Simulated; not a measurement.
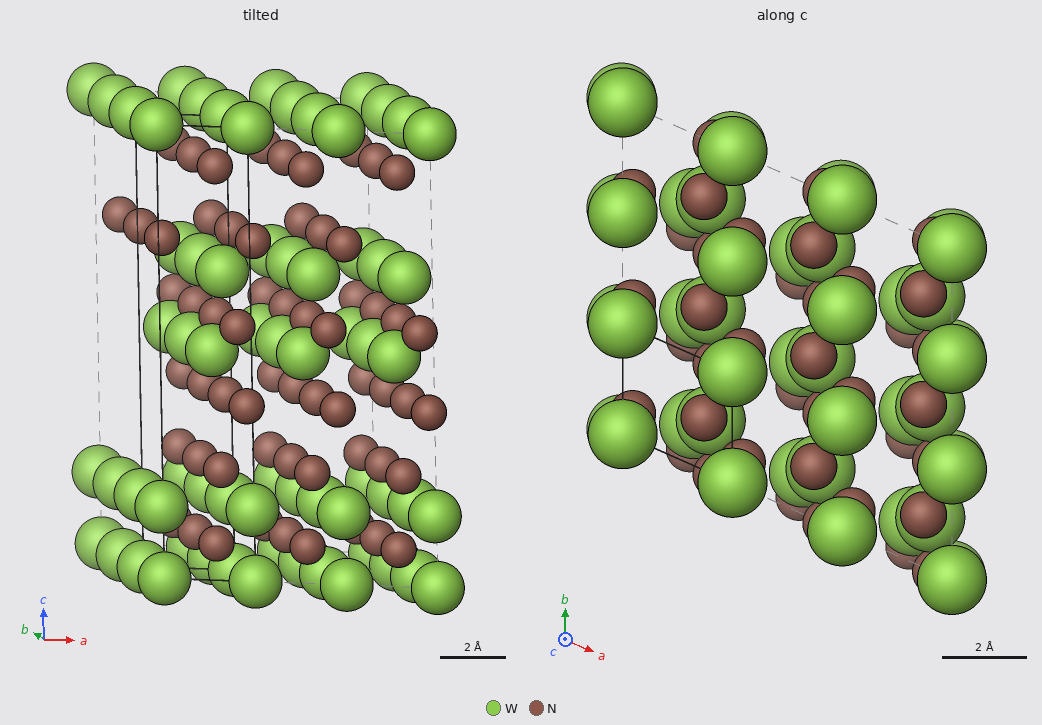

Drawn in the spheres-only manner and seen slightly off an axis and along the c axis. 3×3×1 cells are drawn; the solid outline is the unit cell.

W2N3, a = 2.86 Å, b = 2.64 Å, c = 14.09 Å, α = 85.82°, β = 92.30°, γ = 113.98°.

Electronic-structure method: DFT PBE+D3(BJ), scalar-relativistic, plane waves, PAW. Parameters: cutoff 420 eV, Brillouin-zone sampling on an 18×18×4 mesh, Gaussian smearing of 0.15 eV, no spin polarisation.

What does the calculation say: metal or gapped?

Answer. No gap: in this calculation bands cross the Fermi level.

What is the pressure at this volume?

Answer. The computed pressure is 127.9 GPa (compressed: it would expand). The stress isn't hydrostatic: its largest component is 151.4 GPa in size.

The cell started as a structure listed in the Materials Project. The cell was then strained or its atoms displaced on purpose. A calculation with the program used it as input.

At this level of theory the run's own cell isn't at rest (compressed, at 128 GPa and force components up to 27.3 eV/Å), so its distances can differ from those at equilibrium, the more so the softer the solid.

Timing: the PBE+D3(BJ) single point behind this (10 atoms in its input) needed 3.3 min of wall time on 2 threads of Arm Neoverse V1, with a peak memory of 2.1 GiB. Command: `dft run input.yaml --threads 2 --pin off --max-ram 5120MiB --backend cpu --events-out ev --progress --plain --runs-dir out`. The host was shared, and the program was a development build.
